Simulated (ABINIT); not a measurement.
```cif
data_structure
_symmetry_space_group_name_H-M 'P 1'
_symmetry_Int_Tables_number 1
_cell_length_a 3.2044
_cell_length_b 3.2044
_cell_length_c 7.6994
_cell_angle_alpha 90.000
_cell_angle_beta 90.000
_cell_angle_gamma 120.000
_cell_volume 68.47
loop_
_atom_site_label
_atom_site_type_symbol
_atom_site_fract_x
_atom_site_fract_y
_atom_site_fract_z
_atom_site_occupancy
Co1 Co 0.66667 0.33333 0.33231 1
Co2 Co 0.33333 0.66667 0.66564 1
Co3 Co 0.00000 0.00000 0.99898 1
O1 O 0.66667 0.33333 0.08435 1
O2 O 0.33333 0.66667 0.41769 1
O3 O 0.00000 0.00000 0.75102 1
```

Space group R3m; a cell that goes back to a database of computed crystals (as listed there, or changed since), not necessarily the ambient phase; computed pressure about −8 GPa in this cell; spin-polarised.

Computed with Kohn-Sham DFT of a periodic cell, PBEsol, JTH PAW PBE v2.0 (ABINIT).

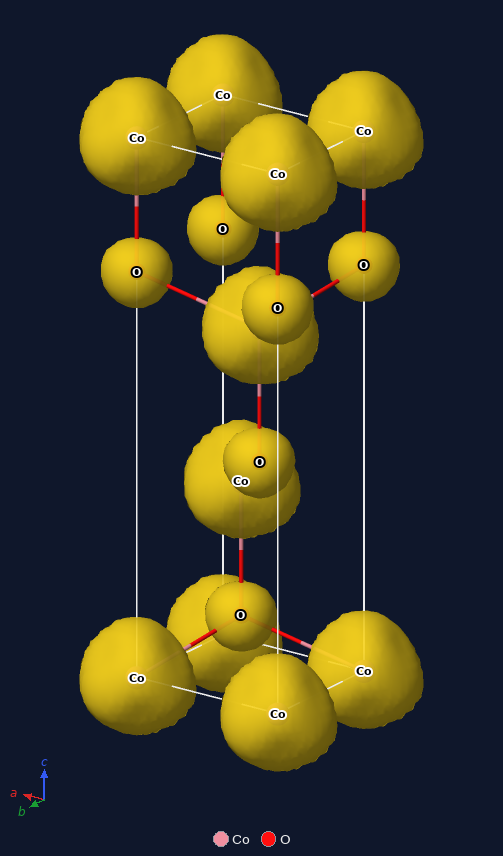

CoO. Isosurface of the spin density at +0.2 e/Å³ (yellow), seen at an oblique angle. Sticks mark near contacts.

Core electrons are frozen (PAW), and the valence fields are smoothed inside the atomic spheres.

### Which atoms carry the moments, and with what signs?

The largest spin moments sit on Co: +2.4 μB (×3) in one cell of 6 atoms, with smaller moments on other sites: O (up to +0.29 μB): parallel moments (a ferromagnetic arrangement) in this solution. The cell of the calculation (2 atoms) carries 2.8 μB of net spin moment.

The PBEsol single point behind this (2 atoms in its input) took 5.5 min of wall time on one thread of AMD EPYC 7R43 (Zen 3). The command was `abinit run.abi > log 2>&1`. The host was shared, so the time is rough.
